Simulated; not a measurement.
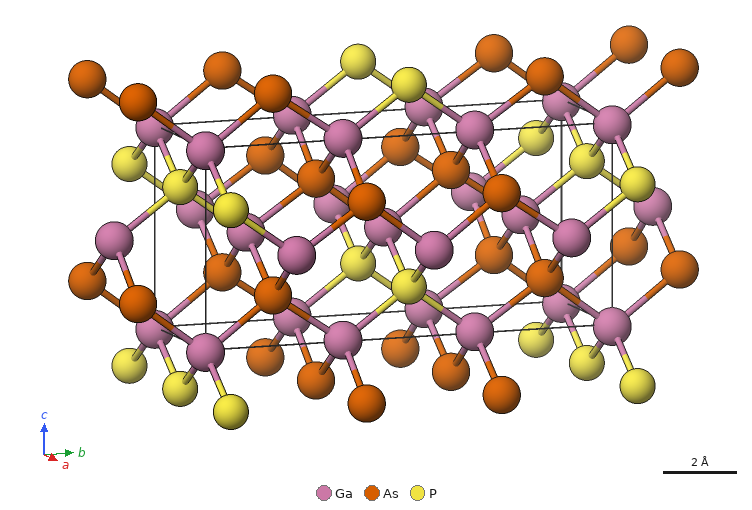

Ball-and-stick representation of a periodic structure, projected slightly off an axis. Thin lines show the conventional unit cell, with boundary atoms drawn in all their periodic places. Bonded neighbours in the next cells are drawn too.

Ga3As2P, space group Imm2 (No. 44), a = 4.00 Å, b = 12.01 Å, c = 5.66 Å, α = 90.00°, β = 90.00°, γ = 90.00°.

The calculation used an electronic-structure code, DFT PBE, scalar-relativistic, plane waves, PAW, with a kinetic-energy cutoff of 420 eV, k-points about 0.18 Å⁻¹ apart, Gaussian smearing of 0.01 eV, no spin polarisation.

**What is the electronic character?**

A semiconductor at this level, with a gap of 0.58 eV on the k-mesh (the true edges may lie between mesh points, so the gap can be somewhat smaller).

Its origin is a structure listed in the Materials Project, with elements exchanged, so it need not be a known form of the compound. The geometry was optimised with the program, DFT PBE, scalar-relativistic, plane waves, PAW.

The PBE cell relaxation behind this (12 atoms in its input) needed 8.9 min of wall time on 2 threads of Arm Neoverse V1, with a peak memory of 1.5 GiB. The host was shared, and the program was a development build.
